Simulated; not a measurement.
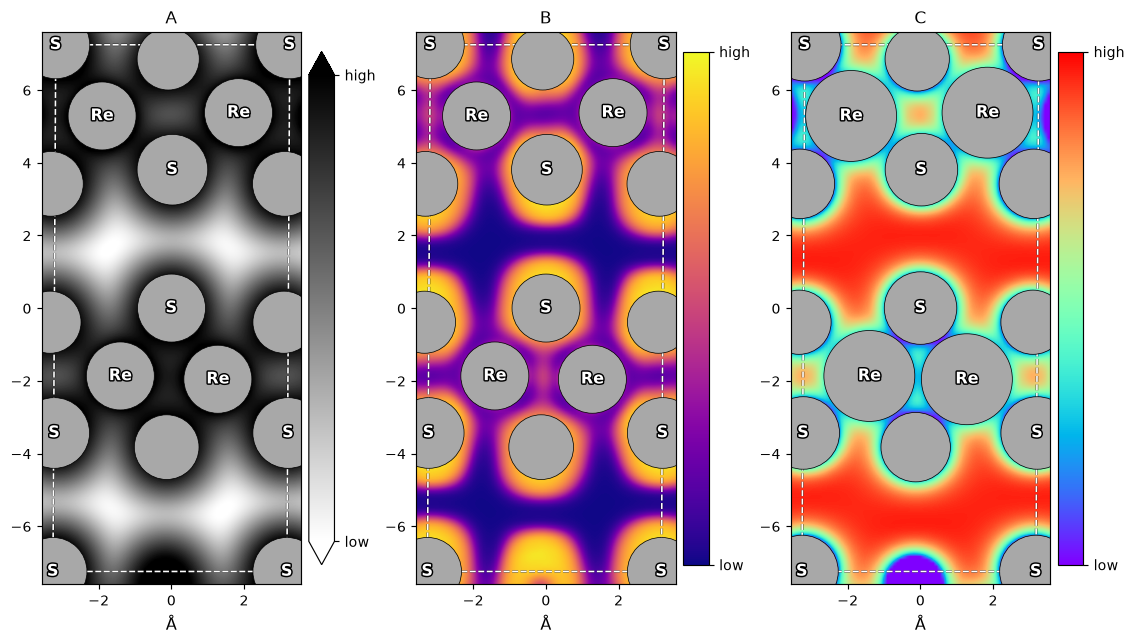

ReS₂: 3 fields on the (101) plane of the calculation cell, with unlabelled colour scales. Grey discs cover the atomic cores.

Space group P-1; a structure from a database of computed crystals, not necessarily the ambient phase; computed without spin polarisation.

All numbers below come from DFT PBEsol, scalar-relativistic, plane waves, PAW.

> Match the panels to the quantities (electron localisation function, electrostatic potential energy of an electron and valence pseudo-density).

Panel A: valence pseudo-density. Panel B: electron localisation function. Panel C: electrostatic potential energy of an electron (low next to the atoms, rising into the space between them). From the grid: Re–Re (2.69 Å): ρ is about 0.52 e/Å³ halfway; the ELF is about 0.45 at the midpoint.

Time and hardware: a run of the PBEsol cell relaxation behind this (24 atoms in its input) needed 6.7 min of wall time on 8 threads of Intel Xeon at 2.5 GHz (Skylake/Cascade Lake), with a peak memory of 3.6 GiB. The host was shared with other jobs. The program was a development build.
